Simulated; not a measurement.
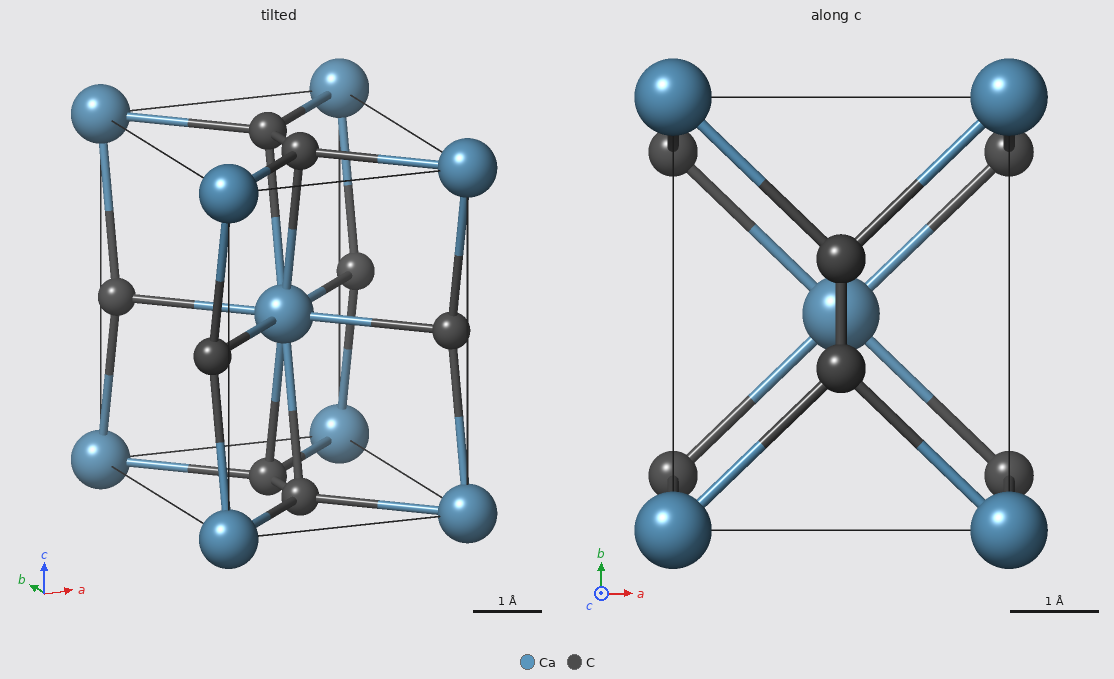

The figure gives a ball-and-stick picture of the atoms, viewed slightly off an axis and along the c axis. The wireframe shows the conventional unit cell.

CaC2, space group Immm (No. 71), a = 3.83 Å, b = 4.94 Å, c = 5.30 Å, α = 90.00°, β = 90.00°, γ = 90.00°.

Method used: unnamed code, DFT r2SCAN, scalar-relativistic, plane waves, PAW. It ran with an energy cutoff of 500 eV, a 6×6×4 k-point grid, Gaussian smearing of 0.02 eV, no spin polarisation.

Question: Does it come out as a metal, or with a gap?

Answer: A semiconductor at this level, with a gap of 2.78 eV.

Question: Which way would the volume go on relaxing?

Answer: The computed pressure is -1.6 GPa (stretched: it would shrink). The stress isn't hydrostatic: its largest component is 2.6 GPa in size.

The cell started as a structure listed in the Materials Project. Later steps of the study changed the cell or its atoms. The program was used for an electronic-structure calculation on it.

Timing: the run behind this (6 atoms in its input, 2 SCF iterations) needed 37 s (wall time) on one thread (processor not recorded). The program was a development build.
